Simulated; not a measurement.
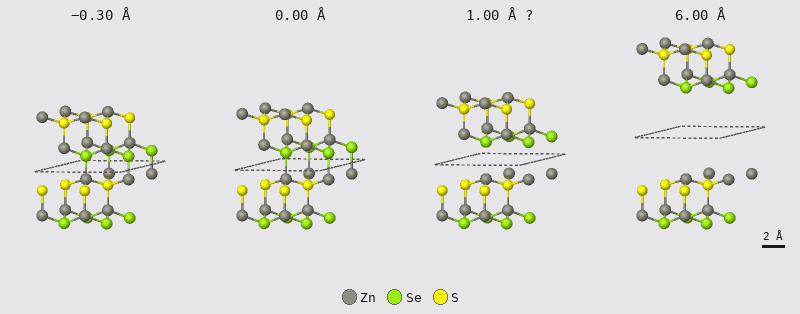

Crystalline Zn₂SeS (R3m): the crystal is pulled apart rigidly along the normal of the (0 0 −1) plane of the conventional cell, at a cut between a plane of Zn below and one of Se above, 2.44 Å apart. One cut stands in each cell, which starts 19.1 Å high; nothing is relaxed, and the dashed outline marks the cut. The picture is a ball-and-stick view of the layers on both sides of the cut, seen from the side, nearly along the cut plane.

Level of theory: DFT PBEsol, scalar-relativistic, plane waves, PAW. Settings: plane-wave cutoff 420 eV; k-point mesh 8 × 8 × 2; occupations gaussian; smearing width 0.05 eV; no spin polarisation. Energies (free energies at the smearing named) are counted from the relaxed crystal.

```json
{"opening (Å)": "−0.30", "ΔE per area (J/m²)": "0.507"}
{"opening (Å)": "−0.15", "ΔE per area (J/m²)": "0.101"}
{"opening (Å)": "0.00", "ΔE per area (J/m²)": "0.000"}
{"opening (Å)": "0.25", "ΔE per area (J/m²)": "0.164"}
{"opening (Å)": "0.50", "ΔE per area (J/m²)": "0.491"}
{"opening (Å)": "0.75", "ΔE per area (J/m²)": "0.851"}
{"opening (Å)": "1.00", "ΔE per area (J/m²)": "?"}
{"opening (Å)": "1.50", "ΔE per area (J/m²)": "1.705"}
{"opening (Å)": "2.00", "ΔE per area (J/m²)": "2.011"}
{"opening (Å)": "3.00", "ΔE per area (J/m²)": "2.270"}
{"opening (Å)": "4.50", "ΔE per area (J/m²)": "2.396"}
{"opening (Å)": "6.00", "ΔE per area (J/m²)": "2.441"}
```

### Fill in the missing row.

A straight line between the two neighbours gives 1.136 J/m². A cubic through the four nearest rows (0.50, 0.75, 1.50, 2.00) gives, with Lagrange weights, (−0.3333)(0.491) + (1.0667)(0.851) + (0.3333)(1.705) + (−0.0667)(2.011) = 1.178 J/m². The calculation gives 1.184 J/m², so the cubic is 0.006 J/m² too low and the straight line 0.048 J/m² too low, as the curve bends downwards here.

The whole profile:

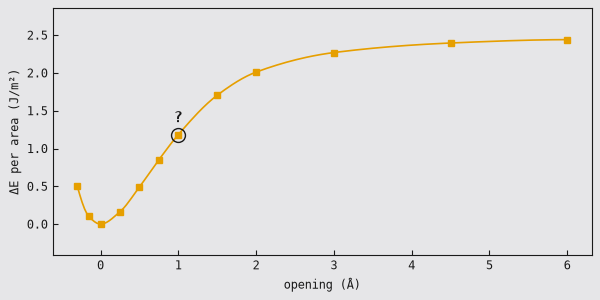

Timing: 12 of the runs behind this (PBEsol single point; inputs of 12 atoms) took 15 to 43 s of wall time each (median 18 s), on 2 threads of AMD EPYC 7B13 (Zen 3). Launch command: `dft run input.yaml --threads 2 --pin off --max-ram 5120MiB --backend cpu --events-out ev --progress --plain --runs-dir out`. The hosts were shared, so the times are rough. The program was a development build.
